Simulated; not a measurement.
**Two runs on SnO$_{2}$**

System: SnO$_{2}$ (I4/m, 12 atoms in the cell).
Method of run 1: DFT PBE, scalar-relativistic, plane waves, PAW, PAW set soft_1, no spin polarisation.

The structure derives from a Materials Project entry. Text and figures count atoms from 1; the logs count them from 0 in places.

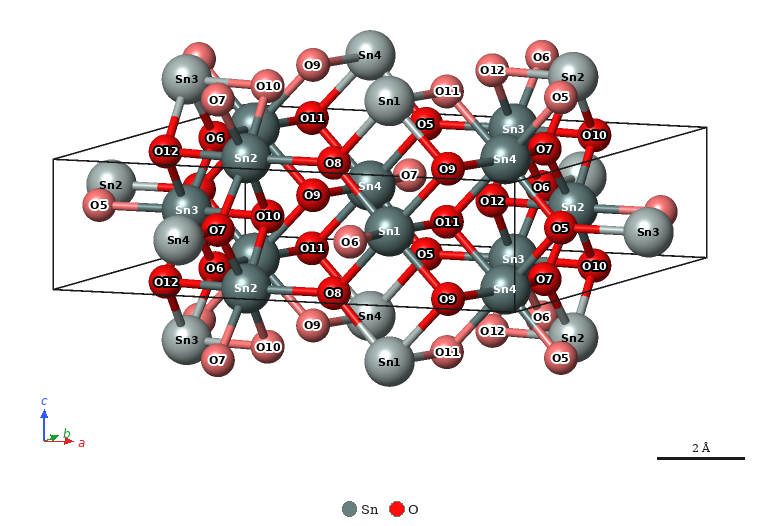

**Figure 1.** The structure as given in the input (ball-and-stick view of the cell 2 times as large as that of the calculation, set on its symmetry axes, seen slightly off an axis; neighbours outside the cell are drawn fainter; atoms are numbered from 1 in the order of the input). Near neighbours in the crystal (not all of them lie inside the picture): Sn has 6 O at 2.09 to 2.29 Å; O has 3 Sn at 2.09 to 2.29 Å.

## Input, run 1
```yaml
crystal:
  lattice:
    - [-5.78165, 5.78165, 1.51725]
    - [5.78165, -5.78165, 1.51725]
    - [5.78165, 5.78165, -1.51725]
  atoms:
    - { symbol: Sn, position: [0.3494020669, 0.1660259167, 0.5154279836] }
    - { symbol: Sn, position: [0.8339740833, 0.3494020669, 0.1833761502] }
    - { symbol: Sn, position: [0.1660259167, 0.6505979331, 0.8166238498] }
    - { symbol: Sn, position: [0.6505979331, 0.8339740833, 0.4845720164] }
    - { symbol: O, position: [0.1604917127, 0.4587329145, 0.6192246272] }
    - { symbol: O, position: [0.5412670855, 0.1604917127, 0.7017587982] }
    - { symbol: O, position: [0.4587329145, 0.8395082873, 0.2982412019] }
    - { symbol: O, position: [0.8395082873, 0.5412670855, 0.3807753728] }
    - { symbol: O, position: [0.843731647, 0.7902137866, 0.6339454336] }
    - { symbol: O, position: [0.2097862134, 0.843731647, 0.0535178604] }
    - { symbol: O, position: [0.156268353, 0.2097862134, 0.3660545664] }
    - { symbol: O, position: [0.7902137866, 0.156268353, 0.9464821396] }
basis:
  ecutwfc: 520.0
kpoints:
  mp_grid: { grid: [10, 10, 10] }
hamiltonian:
  xc: pbe
  pseudopotentials: { kind: paw, paw: { folder: soft_1 } }
scf:
  occupations: { method: gaussian, width: 0.05 }
output:
  forces: true
  stress: true
  eigenvalues: true
```

Launched with:
```bash
dft run input.yaml --threads 4 --pin off --max-ram 8192MiB --backend cpu --events-out ev --progress --plain --runs-dir out
```

Hardware: 4 threads of Arm Neoverse V2, 24 GiB of memory available, shared host.

## Output, shortened to warnings, some set-up lines, iterations and results (run 1)
```
Basis set: ecut = 520 eV, 5497 PW (Γ), FFT grids on a1+a2, a2, a3, exchange–correlation on 48×128×128 points (8 copies of the dense FFT grid, shifted against one another)
Symmetry: 8 space group operations
k-points: 144 of 1000
Initial density: superposition of atomic densities (chi_scale 0.1, normalization cell, long waves kept (reshape's long-wave potential 0.32 eV rms))
[...]
SCF iter   1: F=—  HF=-28635.532981 eV  |F-HF|=—  |Δ(HF+E_count)|=         —  Δρ=5.72e-2  dr2=5.05e0  ethr=3.10e-3  ⟨swp⟩=6.0  Hψ=39864  notcnv=0  defer=67
SCF iter   2: F=—  HF=-28634.521364 eV  |F-HF|=—  |Δ(HF+E_count)|=    1.01e0  Δρ=2.93e-2  dr2=1.01e0  ethr=3.10e-3  ⟨swp⟩=3.0  Hψ=18744  notcnv=0  defer=1133
SCF iter   3: F=—  HF=-28634.426885 eV  |F-HF|=—  |Δ(HF+E_count)|=   9.45e-2  Δρ=1.06e-2  dr2=2.47e-1  ethr=9.70e-4  ⟨swp⟩=3.0  Hψ=16171  notcnv=0  defer=701
SCF iter   4: F=—  HF=-28634.398256 eV  |F-HF|=—  |Δ(HF+E_count)|=   2.86e-2  Δρ=3.14e-3  dr2=1.76e-2  ethr=2.38e-4  ⟨swp⟩=2.0  Hψ=12872  notcnv=0  defer=701
SCF iter   5: F=—  HF=-28634.402825 eV  |F-HF|=—  |Δ(HF+E_count)|=   4.57e-3  Δρ=1.95e-3  dr2=7.00e-3  ethr=1.69e-5  ⟨swp⟩=2.0  Hψ=13913  notcnv=0  defer=713
SCF iter   6: F=—  HF=-28634.402791 eV  |F-HF|=—  |Δ(HF+E_count)|=   3.44e-5  Δρ=5.42e-4  dr2=6.77e-4  ethr=6.73e-6  ⟨swp⟩=2.0  Hψ=11162  notcnv=0  defer=569
SCF iter   7: F=—  HF=-28634.403016 eV  |F-HF|=—  |Δ(HF+E_count)|=   2.26e-4  Δρ=9.02e-5  dr2=3.43e-5  ethr=6.51e-7  ⟨swp⟩=2.0  Hψ=11780  notcnv=0  defer=569
SCF iter   8: F=—  HF=-28634.403134 eV  |F-HF|=—  |Δ(HF+E_count)|=   1.17e-4  Δρ=2.46e-5  dr2=3.39e-6  ethr=3.30e-8  ⟨swp⟩=2.1  Hψ=12159  notcnv=0  defer=569
SCF iter   9: F=—  HF=-28634.403124 eV  |F-HF|=—  |Δ(HF+E_count)|=   1.00e-5  Δρ=8.10e-6  dr2=2.35e-7  ethr=3.26e-9  ⟨swp⟩=2.3  Hψ=11963  notcnv=0  defer=569
SCF iter  10: F=-28634.403123 eV  HF=-28634.403123 eV  |F-HF|=2.51e-9  |Δ(HF+E_count)|=   3.76e-7  Δρ=1.44e-6  dr2=6.18e-9  ethr=9.62e-11  ⟨swp⟩=14.6  Hψ=43657  notcnv=0
SCF 1 converged in 10 iterations: F = -28634.403123 eV  dr2 = 6.18e-9
SCF converged after 10 iterations
Free energy (F): -28634.403123 eV
Harris-Foulkes:  -28634.403123 eV  (|F-HF|=2.51e-9)
Internal energy: -28634.403123 eV  (E = F + TS)
E sigma→0 (E₀):  -28634.403123 eV
Fermi energy:    4.853791 eV
--- Per-component energies (eV) ---
  E_band       = -743.854971
  E_kinetic    = 2012.858405
  E_local      = -11966.120433  (includes V_loc(G=0)·N_el)
  E_nonlocal   = 998.497976
  E_hartree    = 5455.681328
  E_xc         = -1067.816758
  E_vxc        = -1042.092788  (∫ρ·V_xc dr)
  E_paw        = -18792.422773  (= ΣΔE_a)
  E_vpaw       = -1658.361277  (= ΣTr[D̂ρ^β])
  E_aug_tail   = 0.002004  (compensation charges beyond the density's cutoff)
  E_ewald      = -5275.082872
  E_smearing   = -0.000000  (= −TS)
  E_closure    = -0.000000  (closes the sum)
  Σ components = -28634.403123   (vs F -28634.403123, Δ=0.00e0)
--- Forces (eV/Å), atoms counted from 1 ---
  atom   1  Sn    -0.00955450     0.11996812     0.00000000
  atom   2  Sn     0.11996812     0.00955450     0.00000000
  atom   3  Sn    -0.11996812    -0.00955450     0.00000000
  atom   4  Sn     0.00955450    -0.11996812    -0.00000000
  atom   5  O     -0.28517420    -0.01914551     0.00000000
  atom   6  O     -0.01914551     0.28517420     0.00000000
  atom   7  O      0.01914551    -0.28517420     0.00000000
  atom   8  O      0.28517420     0.01914551    -0.00000000
  atom   9  O     -0.79165805    -0.31302149     0.00000000
  atom  10  O     -0.31302149     0.79165805     0.00000000
  atom  11  O      0.79165805     0.31302149     0.00000000
  atom  12  O      0.31302149    -0.79165805     0.00000000
  max |Σ_I F_I| component: 1.11e-16 eV/Å
--- Stress (GPa, compression-positive) ---
      -10.025871      -0.000000       0.000000
        0.000000     -10.025871       0.000000
        0.000000      -0.000000       7.438566
  P = ⅓ Tr σ = -4.2044 GPa (-42.044 kbar)
```

For run 2 the input was changed thus:
```diff
-basis:
-  ecutwfc: 520.0
+  convergence: { dr2_threshold: 1.0e-08 }
```

Predict how the results change.

The free energy of run 2 is 2.1 meV per atom higher, which comes mainly from the change of cutoff or grids; a solver setting shouldn't move a converged energy. More plane waves can only lower the energy of a fixed Hamiltonian, so the higher cutoff gives the lower value. The number of SCF iterations is the same. The plane waves at Γ go from 5497 to 3941.

## Output, shortened to warnings, some set-up lines, iterations and results (run 2)
```
Warning: output.stress: scf.convergence.dr2_threshold = 1e-8 eV is looser than the 1.2e-9 eV advised for a printed stress (1e-10 eV for each atom of the cell: 12). What an SCF threshold leaves in a stress goes as its square root, and in the free energy as the threshold itself, and one threshold admits the most on a small cell: of the crystals measured, under no hybrid functional and no lock of …
Basis set: ecut = 420 eV, 3941 PW (Γ), FFT grids on a1+a2, a2, a3, exchange–correlation on 48×120×120 points (8 copies of the dense FFT grid, shifted against one another)
Symmetry: 8 space group operations
k-points: 144 of 1000
Initial density: superposition of atomic densities (chi_scale 0.1, normalization cell, long waves kept (reshape's long-wave potential 0.32 eV rms))
[...]
SCF iter   1: F=—  HF=-28635.515559 eV  |F-HF|=—  |Δ(HF+E_count)|=         —  Δρ=5.72e-2  dr2=5.04e0  ethr=3.10e-3  ⟨swp⟩=6.0  Hψ=40242  notcnv=0  defer=66
SCF iter   2: F=—  HF=-28634.500209 eV  |F-HF|=—  |Δ(HF+E_count)|=    1.02e0  Δρ=2.93e-2  dr2=1.01e0  ethr=3.10e-3  ⟨swp⟩=3.0  Hψ=18742  notcnv=0  defer=1133
SCF iter   3: F=—  HF=-28634.402870 eV  |F-HF|=—  |Δ(HF+E_count)|=   9.73e-2  Δρ=1.06e-2  dr2=2.47e-1  ethr=9.71e-4  ⟨swp⟩=3.0  Hψ=16170  notcnv=0  defer=701
SCF iter   4: F=—  HF=-28634.373767 eV  |F-HF|=—  |Δ(HF+E_count)|=   2.91e-2  Δρ=3.14e-3  dr2=1.76e-2  ethr=2.38e-4  ⟨swp⟩=2.0  Hψ=12864  notcnv=0  defer=701
SCF iter   5: F=—  HF=-28634.378288 eV  |F-HF|=—  |Δ(HF+E_count)|=   4.52e-3  Δρ=1.95e-3  dr2=7.00e-3  ethr=1.69e-5  ⟨swp⟩=2.0  Hψ=13911  notcnv=0  defer=713
SCF iter   6: F=—  HF=-28634.378247 eV  |F-HF|=—  |Δ(HF+E_count)|=   4.11e-5  Δρ=5.38e-4  dr2=6.70e-4  ethr=6.73e-6  ⟨swp⟩=2.0  Hψ=11138  notcnv=0  defer=569
SCF iter   7: F=—  HF=-28634.378479 eV  |F-HF|=—  |Δ(HF+E_count)|=   2.32e-4  Δρ=8.87e-5  dr2=3.37e-5  ethr=6.44e-7  ⟨swp⟩=2.0  Hψ=11785  notcnv=0  defer=569
SCF iter   8: F=—  HF=-28634.378393 eV  |F-HF|=—  |Δ(HF+E_count)|=   8.56e-5  Δρ=2.45e-5  dr2=3.34e-6  ethr=3.24e-8  ⟨swp⟩=2.1  Hψ=12138  notcnv=0  defer=569
SCF iter   9: F=—  HF=-28634.378282 eV  |F-HF|=—  |Δ(HF+E_count)|=   1.11e-4  Δρ=7.77e-6  dr2=2.23e-7  ethr=3.21e-9  ⟨swp⟩=2.3  Hψ=11896  notcnv=0  defer=569
SCF iter  10: F=-28634.378282 eV  HF=-28634.378282 eV  |F-HF|=2.55e-9  |Δ(HF+E_count)|=   3.54e-7  Δρ=1.44e-6  dr2=6.13e-9  ethr=9.62e-12  ⟨swp⟩=13.7  Hψ=52673  notcnv=0
SCF 1 converged in 10 iterations: F = -28634.378282 eV  dr2 = 6.13e-9
SCF converged after 10 iterations
Free energy (F): -28634.378282 eV
Harris-Foulkes:  -28634.378282 eV  (|F-HF|=2.55e-9)
Internal energy: -28634.378282 eV  (E = F + TS)
E sigma→0 (E₀):  -28634.378282 eV
Fermi energy:    4.853542 eV
--- Per-component energies (eV) ---
  E_band       = -743.837769
  E_kinetic    = 2013.653079
  E_local      = -11966.172815  (includes V_loc(G=0)·N_el)
  E_nonlocal   = 997.764249
  E_hartree    = 5455.671277
  E_xc         = -1068.030047
  E_vxc        = -1042.374813  (∫ρ·V_xc dr)
  E_paw        = -18792.188434  (= ΣΔE_a)
  E_vpaw       = -1658.055526  (= ΣTr[D̂ρ^β])
  E_aug_tail   = 0.007280  (compensation charges beyond the density's cutoff)
  E_ewald      = -5275.082872
  E_smearing   = -0.000000  (= −TS)
  E_closure    = -0.000000  (closes the sum)
  Σ components = -28634.378282   (vs F -28634.378282, Δ=0.00e0)
--- Forces (eV/Å), atoms counted from 1 ---
  atom   1  Sn    -0.00957584     0.11984841    -0.00000000
  atom   2  Sn     0.11984841     0.00957584     0.00000000
  atom   3  Sn    -0.11984841    -0.00957584     0.00000000
  atom   4  Sn     0.00957584    -0.11984841    -0.00000000
  atom   5  O     -0.28485719    -0.01945385     0.00000000
  atom   6  O     -0.01945385     0.28485719     0.00000000
  atom   7  O      0.01945385    -0.28485719     0.00000000
  atom   8  O      0.28485719     0.01945385     0.00000000
  atom   9  O     -0.79170238    -0.31273502     0.00000000
  atom  10  O     -0.31273502     0.79170238     0.00000000
  atom  11  O      0.79170238     0.31273502    -0.00000000
  atom  12  O      0.31273502    -0.79170238     0.00000000
  max |Σ_I F_I| component: 0.00e0 eV/Å
--- Stress (GPa, compression-positive) ---
      -10.028006      -0.000000       0.000000
        0.000000     -10.028006      -0.000000
        0.000000       0.000000       7.435840
  P = ⅓ Tr σ = -4.2067 GPa (-42.067 kbar)
```

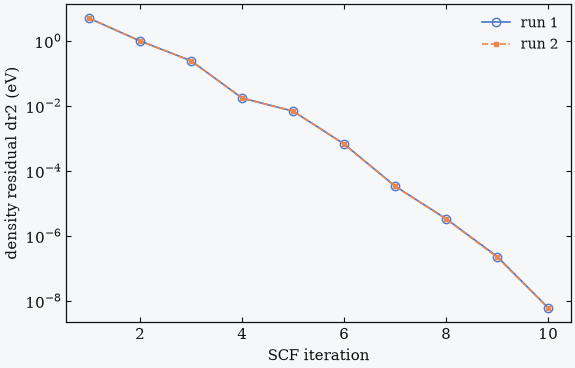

**Figure 2.** Convergence of the two runs: density residual dr2 against the SCF iteration. Run 1 takes 10 iterations in all, and run 2 takes 10.

## The two runs side by side

| quantity | run 1 | run 2 |
| --- | --- | --- |
| outcome | converged | converged |
| free energy per atom (eV) | −2386.2003 | −2386.1982 |
| gap on the mesh (eV) | 1.57 | 1.57 |
| pressure (GPa) | −4.20 | −4.21 |
| largest force (eV/Å) | 0.851 | 0.851 |
| SCF iterations | 10 | 10 |
| irreducible k-points | 144 | 144 |
| plane waves at Γ | 5497 | 3941 |
| wall time (shared host) | 35 s | 28 s |

For run 2: Warnings: the SCF threshold is looser than advised for the printed stress.
